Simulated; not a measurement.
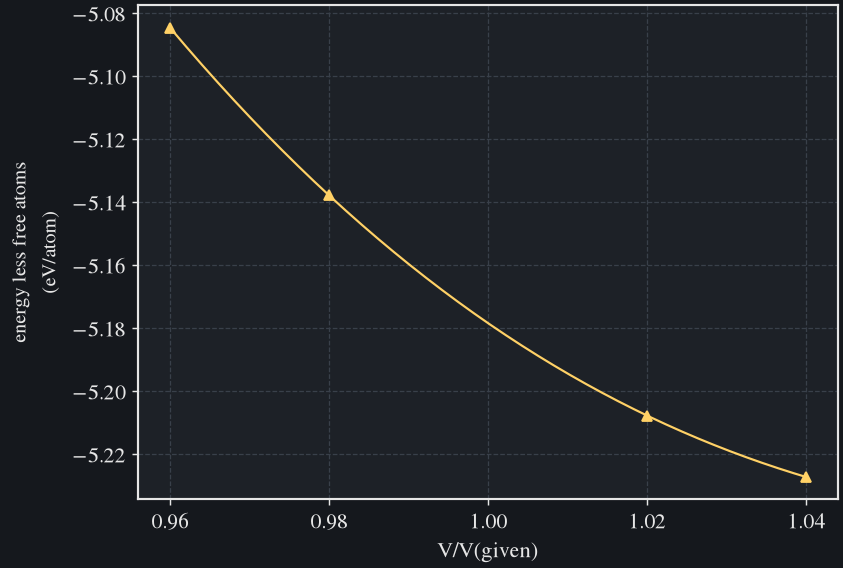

The plot gives the computed energy less free atoms against V/V(given) for AgPt₃, space group Pm-3m (No. 221).

The given structure:
```
Ag Pt
1.0
     3.90000    0.00000    0.00000
     0.00000    3.90000    0.00000
     0.00000    0.00000    3.90000
Ag Pt
1 3
Direct
  0.00000 0.00000 0.00000
  0.00000 0.50000 0.50000
  0.50000 0.00000 0.50000
  0.50000 0.50000 0.00000
```

Calculation: periodic Kohn-Sham DFT of a crystal at fixed atoms, scaled to the stated factor times the given cell; pressure positive in compression, energy less spherical unpolarised free atoms. Level: PBE.

- method: all-electron LAPW
- relativity: scalar
- k mesh: 9×9×9
- occupations: Fermi–Dirac
- smearing width: 0.08 eV
- basis error target: 0.5 (meV/atom)
- nucleus: Gaussian

V(given) is 14.83 Å³/atom.

From this curve and the settings, what does the calculation give for the pressure at the same points?

The pressure falls from 32.4 GPa at V/V(given) 0.96 to 8.1 GPa at 1.04.

```json
{"V/V(given)": "0.96", "pressure (GPa)": "32.4"}
{"V/V(given)": "0.98", "pressure (GPa)": "25.2"}
{"V/V(given)": "1.02", "pressure (GPa)": "13.1"}
{"V/V(given)": "1.04", "pressure (GPa)": "8.1"}
```

Keep in mind: no spin-orbit coupling on heavy atoms; the volumes run don't bracket the minimum of the energy, so any equilibrium value is extrapolated.

Run times: 4 timed runs behind this (inputs of 4 atoms) took 3 to 3.3 min of wall time each, on one thread of Intel Xeon at 2.5 GHz (Skylake/Cascade Lake). Launch command: `dft run input.yaml --threads 1 --pin off --max-ram 4096MiB --backend cpu --events-out ev --progress --plain --runs-dir out`. The hosts were shared, so the times are rough. The program was a development build.
